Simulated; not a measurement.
System: BN, space group P6_3mc (No. 186).

Starting cell:
```xyz
12
Lattice="-2.5440 0.0000 0.0000 -1.2720 -2.2031 0.0000 0.0000 0.0000 12.6232" Properties=species:S:1:pos:R:3 pbc="T T T"
B    -2.5440   -1.4688    0.7879
B    -2.5440   -1.4688    4.9956
B    -2.5440   -1.4688    9.2034
B    -1.2720   -0.7344   11.3073
B    -1.2720   -0.7344    2.8918
B    -1.2720   -0.7344    7.0995
N    -2.5440   -1.4688   11.8349
N    -2.5440   -1.4688    3.4194
N    -2.5440   -1.4688    7.6272
N    -1.2720   -0.7344    9.7310
N    -1.2720   -0.7344    1.3156
N    -1.2720   -0.7344    5.5233
```

Computed with an electronic-structure code: rigid slide of a crystal across a plane by tilting cell vector c, one fault a cell, unrelaxed, by plane-wave density functional theory with PAW datasets, free energies less that of the undisturbed cell; scalar-relativistic. Level: r2SCAN, no spin polarisation.

- wave cutoff: 500 eV
- k mesh: 10×10×2
- occupations: Gaussian
- smearing width: 0.05 eV
- k shift: (0, 0, 0) (mesh steps)
- start: relaxed
- height of the cut: 0 (fraction of cell vector c)
- slip vector: (1, 0) (multiples of cell vectors a and b)

The points at slip 0.6, 0.7, 0.8 and 0.9 follow from computed ones by symmetry.

What does the calculation give for the fault energy and shear traction against slip? The slip takes the values 0.0, 0.1, 0.2, 0.3, 0.4, 0.5, 0.6, 0.7, 0.8, 0.9.

The highest fault energy among the points, a lower bound to the barrier to rigid slip along this vector, is 8310 mJ/m² at slip 0.5; no local minimum, hence no metastable fault, shows among the points. The shear traction goes from 0 GPa at slip 0.0 to −44 GPa at 0.9, not monotonically, with a high of 104 GPa at 0.3 and a low of −104 GPa at 0.7. The spacing at cut is 1.58 Å.

```
slip (fraction of the slip vector)  fault energy (mJ/m²)  shear traction (GPa)
                               0.0                   0.0                     0
                               0.1                 568.6                    44
                               0.2                2221.6                    84
                               0.3                4675.3                   104
                               0.4                7164.1                    82
                               0.5                8306.9                     0
                               0.6                7164.1                   -82
                               0.7                4675.3                  -104
                               0.8                2221.6                   -84
                               0.9                 568.6                   -44
```

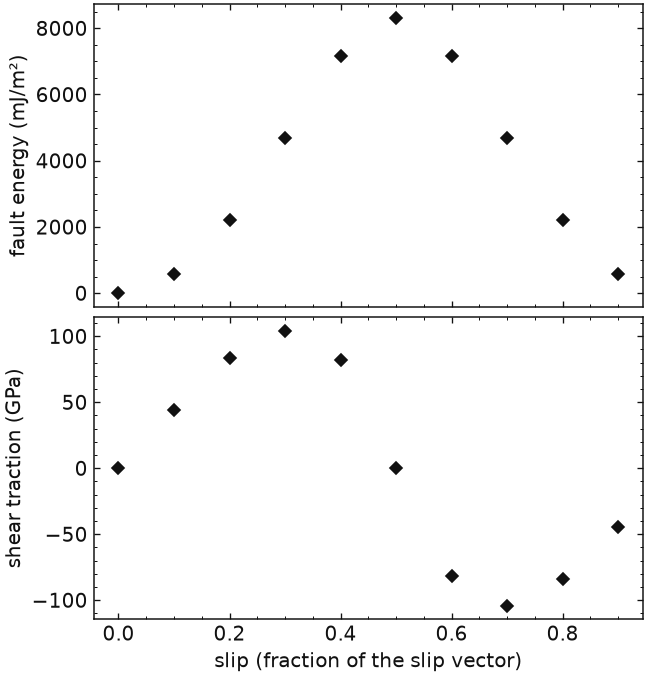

Run times: 6 of the runs behind this (r2SCAN single point; inputs of 12 atoms) took 3.8 to 15 s of wall time each (median 12 s), on 2 threads of Intel Xeon 6975P-C (Granite Rapids). Launch command: `dft run input.yaml --threads 2 --pin off --max-ram 5120MiB --backend cpu --events-out ev --progress --plain --runs-dir out`. The hosts were shared, so the times are rough. The program was a development build.
